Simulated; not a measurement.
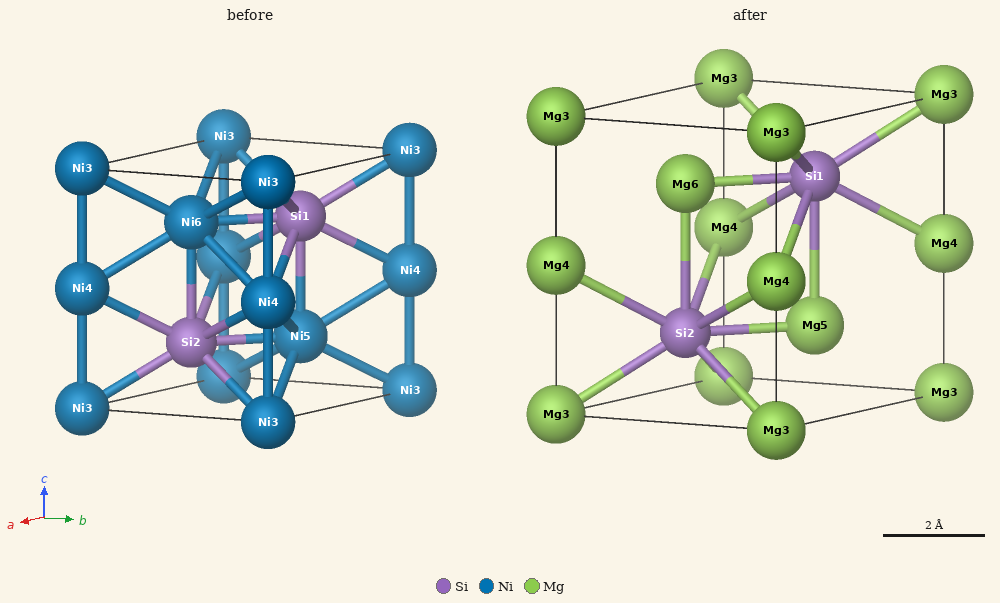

Left: solid SiNi2 (set up in P6_3/mmc). Right: the same structure after one change, at the same scale. Style: ball-and-stick. Shown: the cell of the calculation, from a free direction.

Level of theory: DFT r2SCAN, scalar-relativistic, plane waves, PAW. Settings: plane-wave cutoff 500 eV; occupations gaussian; smearing width 0.1 eV; no spin polarisation. The k-mesh is chosen for each cell (12×12×8, 12×12×6).

> What distinguishes the right structure from the left one?

Every nickel atom is replaced by magnesium, which gives Mg$_{2}$Si. Cell and atoms are relaxed again (to zero pressure within 0.1 GPa, forces under 0.01 eV/Å).

> How do the computed properties respond?

The volume per atom goes from 10.65 to 18.56 Å³. The volume changes by +74.3 %, with a = b 3.870 → 4.585 Å (+18.5 %), c 4.927 → 6.119 Å (+24.2 %). The space group stays P6_3/mmc (No. 194).

Of two of the runs behind this (r2SCAN cell relaxation; inputs of 6 atoms), the shorter took 43 s of wall time and the longer 96 s, on 1 to 2 threads of Arm Neoverse V2 or virtual AMD Turin (Zen 5). The hosts were shared, so the times are rough. The program was a development build.
